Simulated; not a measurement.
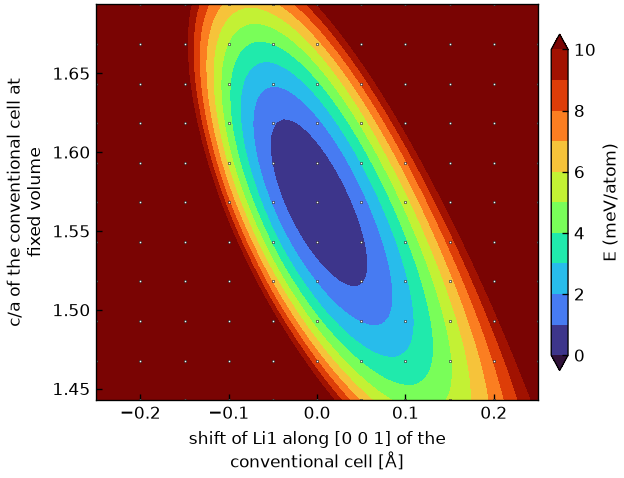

LiF (P6_3mc, No. 186; 4 atoms in the cell). The energy is mapped over a free internal coordinate and the cell. First axis: shift of Li1 along [0 0 1] of the conventional cell, Cartesian (0 0 1), its symmetry partners moved as symmetry demands (measured in the relaxed cell). Second axis: c/a of the conventional cell at fixed volume. Nothing is relaxed (all other coordinates fixed). The grid has 11 × 11 points. Points are written as (first, second). All energies are given in meV/atom relative to the lowest grid point. Theory: DFT PBE, scalar-relativistic, plane waves, PAW. Settings: cutoff 520 eV, k-mesh 9×9×6 in the order of the run's cell vectors, gaussian smearing 0.05 eV, no spin polarisation.

In the figure: filled contours, dots at the grid points, one colour for all values above the top of the scale. Between grid points the surface is interpolated.

> Estimate the position of the minimum and the force constants in these coordinates.

The interpolated minimum is at the first coordinate ≈ 0.000 Å, the second coordinate ≈ 1.568. The curvatures there are about 5.4 eV/Å² and 5.7 eV, with a cross term of about 3.9 eV/Å (per cell of 4 atoms). Round the minimum the valley is strongly tilted: raising the first coordinate shifts the best value of the second coordinate downwards (coupling k₁₂/√(k₁₁k₂₂) about 0.7).

Timing: the run behind this (4 atoms in its input) took 6 min on one thread of Intel Xeon Platinum 8488C (Sapphire Rapids). Launch command: `dft run input.yaml --threads 1 --pin off --max-ram 2048MiB --backend cpu --events-out ev --progress --plain --runs-dir out`. The host was shared with other jobs. The program was a development build.
